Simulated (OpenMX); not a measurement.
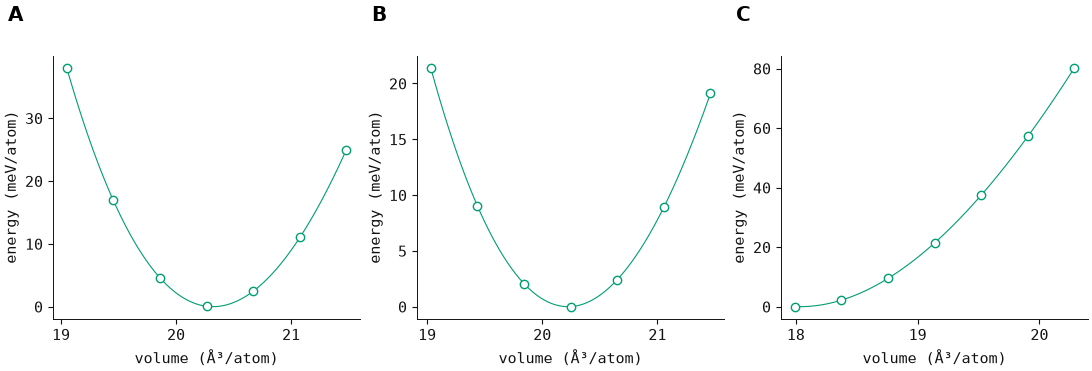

Each panel shows the energy against volume for one of these solids: AlP, F-43m (No. 216); PtSe₂, P-3m1 (No. 164); TiS₂, P-3m1 (No. 164).

Method: DFT in numerical atomic orbitals with pseudopotentials, no spin polarisation; energies at scaled volumes of the given cell, shape and fractions fixed, counted from the fit's minimum, third-order Birch-Murnaghan fit (OpenMX 3.8.5). Level: LDA.

**Match the panels to the solids.**

A is PtSe₂ (energy from 0.07 meV/atom to 38.04 meV/atom, V0 20.32 Å³/atom, B0 135 GPa); B is AlP (energy from 0.01 meV/atom to 21.40 meV/atom, V0 20.22 Å³/atom, B0 88.8 GPa); C is TiS₂ (energy from 0.04 meV/atom to 80.29 meV/atom, V0 18.03 Å³/atom, B0 112 GPa).

For PtSe₂, limits of the calculation: spin-orbit coupling left out, heavy elements; the atomic fractions, and in a volume scan the shape, are frozen while scaling, which makes layered, chain and framework solids too stiff.

For TiS₂, limits of the calculation: the fit and the printed pressures may not fully agree, or the minimum may lie near the end of the range; the atomic fractions, and in a volume scan the shape, are frozen while scaling, which makes layered, chain and framework solids too stiff.

Run times: 21 of the runs behind this (LDA single point; inputs of 2 to 3 atoms) needed 57 s to 3.5 min of wall time each (median 2.3 min), on one thread of various Arm Neoverse and Intel Xeon processors. Launch command of the longest: `openmx TiS2.dat -nt 1 > TiS2.std`. The hosts were shared with other jobs.
